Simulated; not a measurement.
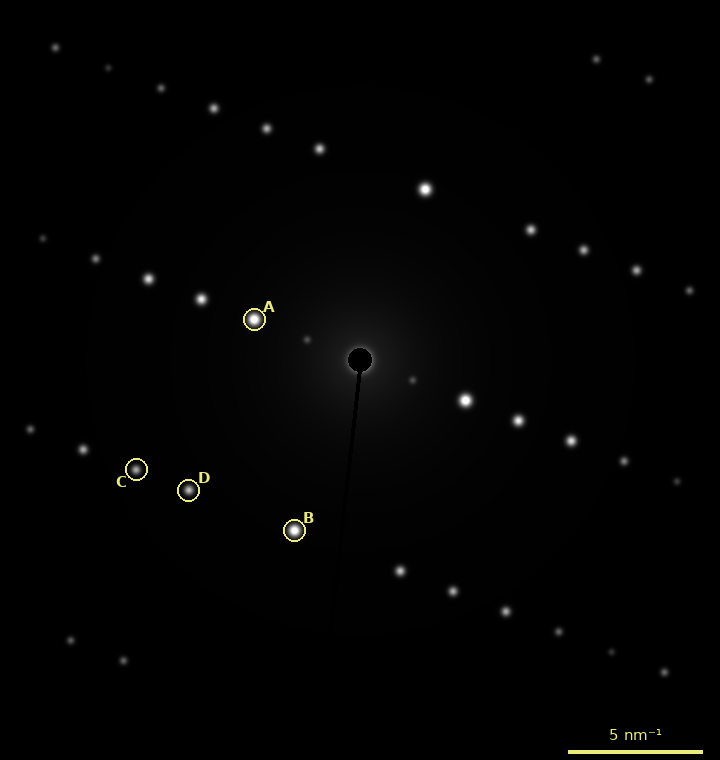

Kinematic zone-axis pattern, calculated for 200 keV electrons with B = 0.8 Å². The zone axis points towards the electron source and the pattern is seen from the source side.

The sample is Ti₂O, space group P-3m1 (No. 164), a = 2.92 Å, c = 4.71 Å (hexagonal axes). Structure: the input geometry of an electronic-structure calculation (not necessarily at equilibrium).

Spot A is indexed 0 0 -2 and spot B -1 2 0.

> What are the indices of the remaining marked spots?

C = (3/2)A + B = -1 2 -3 (d = 1.069 Å). D = A + B = -1 2 -2 (d = 1.241 Å).

> Find the zone axis.

The cross product of A and B is parallel to [210]; every spot obeys hu + kv + lw = 0.

> What are the spacings of A and B and the angle between them?

d(A) = 2.357 Å, d(B) = 1.460 Å, and the angle is 90.0°.

Timing: the calculation behind this (3 atoms in its input) needed 5.1 s (wall time) on 2 threads of Arm Neoverse V2, with a peak memory of 0.37 GiB. The host was shared, and the program was a development build.
